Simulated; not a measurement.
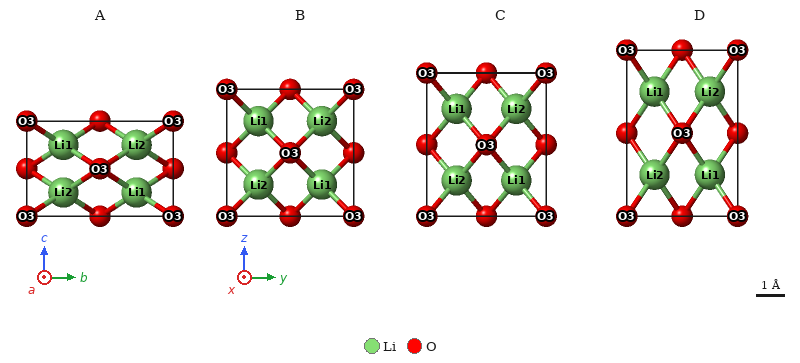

A scan of solid Li₂O (Fm-3m): the ratio of the cell's length along z to its lengths across, counted as 1 for the reference, is changed at fixed volume (a tetragonal or Bain path), with the atoms kept at their fractional coordinates. x, y and z are the Cartesian axes of the input. The picture is a ball-and-stick view of the conventional cell (4 times the calculation's cell), seen along the a axis. Lengths and directions refer to the drawn axes.

Method: DFT PBEsol, scalar-relativistic, plane waves, PAW. Settings: plane-wave cutoff 420 eV; k-point mesh 10 × 10 × 10; occupations gaussian; smearing width 0.05 eV; no spin polarisation. Energies (free energies at the smearing named) are counted from the cell as listed in its source, which wasn't relaxed.

> Rank the frames from lowest to highest energy.

Lowest first: B (the relative ratio 1.00, 0 meV/atom), C (the relative ratio 1.20, 115 meV/atom), A (the relative ratio 0.65, 534 meV/atom), D (the relative ratio 1.50, 643 meV/atom). Over the whole scan: the lowest computed point lies at the relative ratio 1.00 (0 meV/atom). The end points stand at 534 meV/atom (0.65) and 643 meV/atom (1.50). The unrelaxed reference is under a pressure of −2.0 GPa. The distortion takes the space group from Fm-3m to I4/mmm. At the relative ratio 1.50 the cell of the drawing goes a 4.619 → 4.035 Å, b 4.619 → 4.035 Å, c 4.619 → 6.053 Å.

Run times: 13 of the runs behind this (PBEsol single point; inputs of 3 atoms) took 0.68 to 1.5 s of wall time each (median 1.1 s), on one thread (processor not recorded). The program was a development build.
